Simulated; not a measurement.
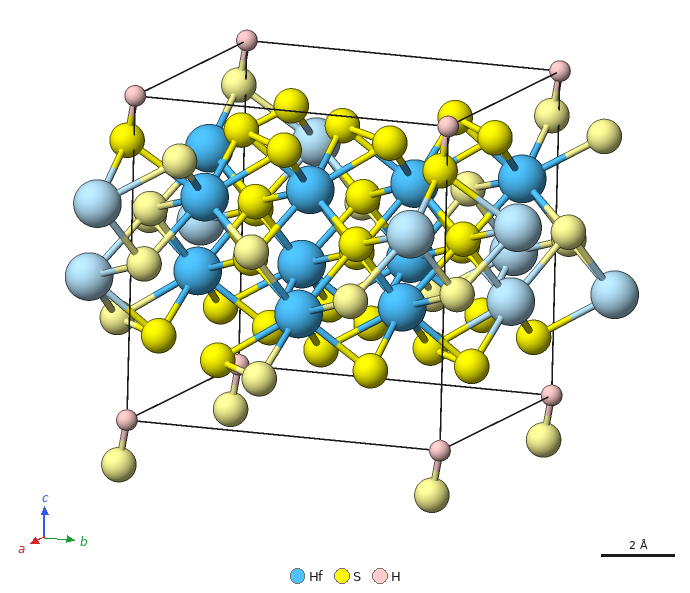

The structure above is drawn in ball-and-stick style and viewed slightly off an axis. The wireframe shows the simulation cell. Bonded atoms from the next cells complete the picture, in fainter colours. Cell: a = 8.736 Å, b = 8.736 Å, c = 9.079 Å, α = 94.08°, β = 94.08°, γ = 109.55°.

What structure is drawn here?

- Its composition is Hf₈HS₂₄.
- Apart from translations it has no symmetry (space group P1).
- The cell has 33 atoms, namely 8 Hf, 1 H, 24 S.

Origin of the cell: a structure listed in the Materials Project, repeated into a supercell with a point defect put in. The atoms were relaxed in a fixed cell with DFT PBEsol, scalar-relativistic, plane waves, PAW.

Run time: the PBEsol relaxation behind this needed 4.9 min (wall time) on 4 threads of Intel Xeon Platinum 8259CL (Skylake/Cascade Lake). Shared host; development build.
